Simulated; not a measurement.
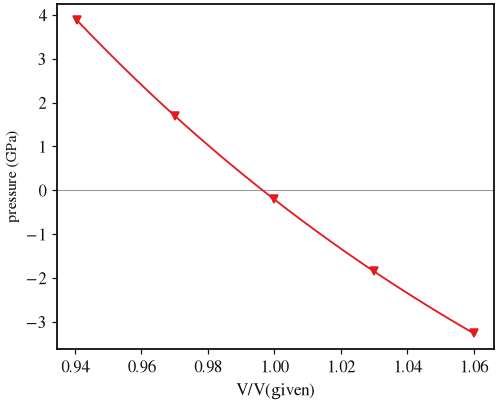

Pressure against V/V(given) for YSb, space group Fm-3m (No. 225).

V(given) is 29.96 Å³/atom.

The pressure falls from 3.887 GPa at V/V(given) 0.941 to −3.265 GPa at 1.060, and changes sign near 0.997. The volume at zero pressure from a fit of the pressures is 29.9 Å³/atom. The bulk modulus from that fit is 60.2 GPa.

Method: periodic Kohn-Sham DFT of a crystal at fixed atoms, scaled to the stated factor times the given cell; pressure positive in compression. Level: PBE.

```
       setting            value
        method  frozen-core PAW
    relativity           scalar
        k mesh         10×10×10
   occupations      Fermi–Dirac
smearing width          0.05 eV
   wave cutoff           420 eV
       PAW set           soft_2
```

Cell as given: a = 4.392 Å, b = 4.392 Å, c = 4.392 Å, α = 60.00°, β = 60.00°, γ = 60.00°; 2 atoms.

Limits of the calculation: no spin-orbit coupling on heavy atoms.

One of the inputs:
```
crystal:
  lattice:
    - [0.0, 3.1057886241, 3.1057886241]
    - [3.1057886241, 0.0, 3.1057886241]
    - [3.1057886241, 3.1057886241, 0.0]
  atoms:
    - { symbol: "Y", position: [0.5, 0.5, 0.5] }
    - { symbol: Sb, position: [0.0, 0.0, 0.0] }
kpoints:
  mp_grid: { grid: [10, 10, 10] }
  band_path:
    path:
      - [0.0, 0.0, 0.0]
      - [0.5, 0.0, 0.5]
      - [0.625, 0.25, 0.625]
      - [0.375, 0.375, 0.75]
      - [0.0, 0.0, 0.0]
      - [0.5, 0.5, 0.5]
      - [0.5, 0.25, 0.75]
      - [0.5, 0.0, 0.5]
    npoints: 8
scf:
  occupations: { method: fermi_dirac, width: 0.05 }
hamiltonian:
  xc: pbe
  pseudopotentials: { kind: paw }
output:
  forces: true
  stress: true
  eigenvalues: true
  efg: { contact_densities: true }
  populations: true
  bader: true
  dos: { projected: true, de: 0.2, e_range: [-14, 8] }
```

Time and hardware: 5 timed runs behind this (inputs of 2 atoms) needed 3.8 to 13 s of wall time each (median 4.3 s), on one thread (processor not recorded). The program was a development build.
